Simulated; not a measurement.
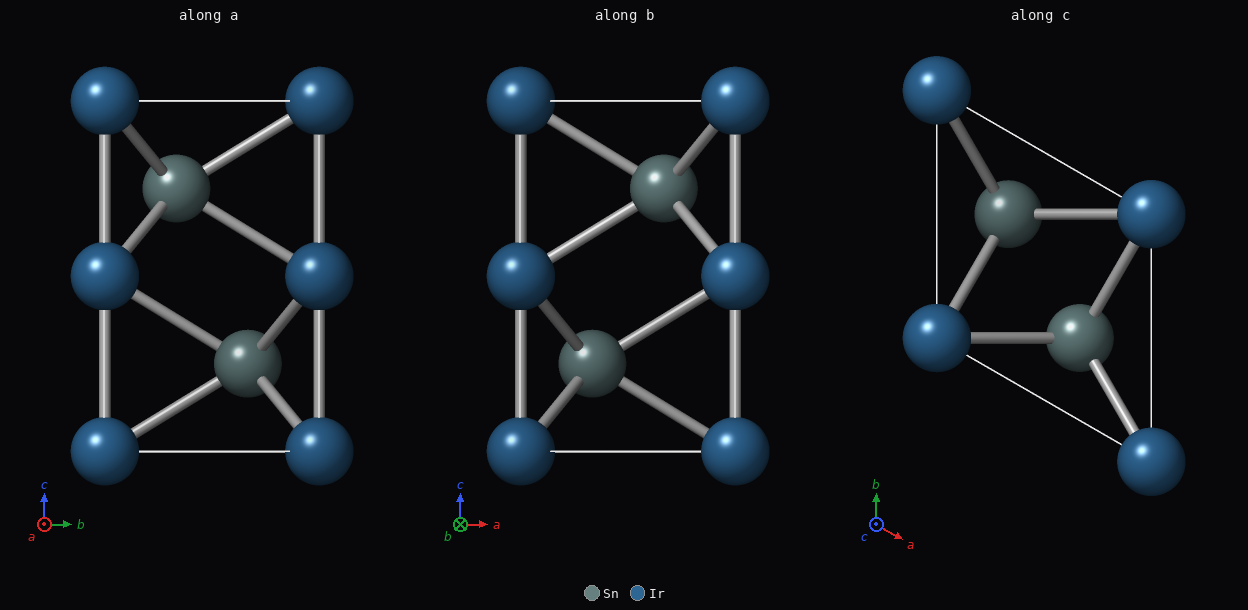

This ball-and-stick model is shown along the a axis, along the b axis and along the c axis. One conventional unit cell is framed, with atoms on its boundary repeated.

The bonds drawn are Ir–Ir up to 3.29 Å, Ir–Sn up to 3.22 Å (cut-off distances).

The composition is SnIr.

Which textbook structure type do you recognise?

Answer. Nickel arsenide (NiAs) type.

Describe the environment of the Sn atoms.

Answer. Six Ir in a distorted trigonal prismatic arrangement.

What extended units do the bonds make?

Answer. The bonds build a three-dimensional framework.

It goes back to a structure as deposited in the Crystallography Open Database. Earlier steps of the study may have refined or changed the cell and positions. It was set up as input for a calculation with the program.

Timing: the LDA single point behind this (4 atoms in its input) was stopped at its time limit after 45 s of wall time on one thread (processor not recorded). The program was a development build.
